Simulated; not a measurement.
Read the following structure.

```cif
data_structure
_symmetry_space_group_name_H-M 'P 1'
_symmetry_Int_Tables_number 1
_cell_length_a 4.7609
_cell_length_b 8.2461
_cell_length_c 6.5558
_cell_angle_alpha 90.000
_cell_angle_beta 90.000
_cell_angle_gamma 90.000
_cell_volume 257.37
loop_
_atom_site_label
_atom_site_type_symbol
_atom_site_fract_x
_atom_site_fract_y
_atom_site_fract_z
_atom_site_occupancy
Ta1 Ta 0.50000 0.50000 0.00000 1
Ta2 Ta 0.25000 0.75000 0.33686 1
Ta3 Ta 0.75000 0.75000 0.66314 1
Si1 Si 0.00000 0.63501 0.00000 1
Si2 Si 0.74193 0.58472 0.33996 1
Si3 Si 0.24193 0.91528 0.66004 1
Si4 Si 0.50000 0.86499 0.00000 1
Si5 Si 0.75807 0.91528 0.33996 1
Si6 Si 0.25807 0.58472 0.66004 1
Ta4 Ta 0.00000 0.00000 0.00000 1
Ta5 Ta 0.75000 0.25000 0.33686 1
Ta6 Ta 0.25000 0.25000 0.66314 1
Si7 Si 0.50000 0.13501 0.00000 1
Si8 Si 0.24193 0.08472 0.33996 1
Si9 Si 0.74193 0.41528 0.66004 1
Si10 Si 0.00000 0.36499 0.00000 1
Si11 Si 0.25807 0.41528 0.33996 1
Si12 Si 0.75807 0.08472 0.66004 1
```

Q: Characterise the structure given above.

A: It has the composition TaSi2. Space group C222 (No. 21), lattice base-centred orthorhombic. Counting shared atoms by their share gives 6 Ta, 12 Si, or 18 atoms. Numbers of contacts at bonding distance: Ta 10 and Si 7 to 8 (mean 7.3). Not all metal-metal contacts are counted.

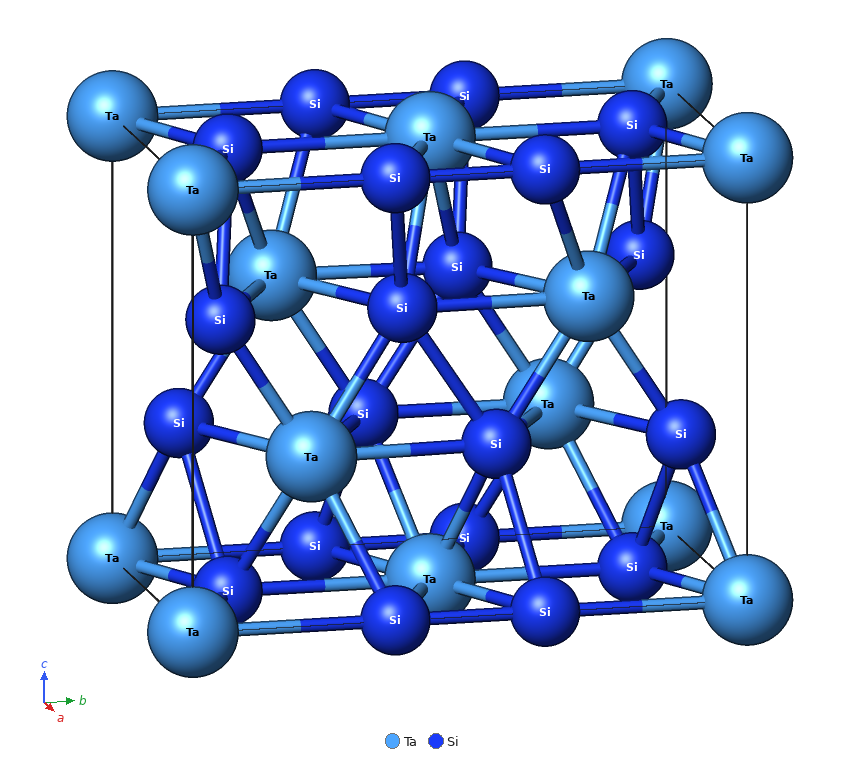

Ball-and-stick representation of a periodic structure, projected slightly off an axis. The conventional unit cell is outlined; an atom on or near a face, edge or corner is repeated at each equivalent position.

Origin of the cell: a structure as deposited in the Crystallography Open Database. The cell was then strained or its atoms displaced on purpose. It went into a calculation with the program.

At this level of theory the run's own cell isn't at rest (force components up to 3.2 eV/Å), so its distances can differ from those at equilibrium, the more so the softer the solid.

Run time: the PBEsol single point behind this (9 atoms in its input) took 18 s on 2 threads of Intel Xeon 6975P-C (Granite Rapids), with a peak memory of 0.89 GiB. Command: `dft run input.yaml --threads 2 --pin off --max-ram 5120MiB --backend cpu --events-out ev --progress --plain --runs-dir out`. The host was shared, and the program was a development build.
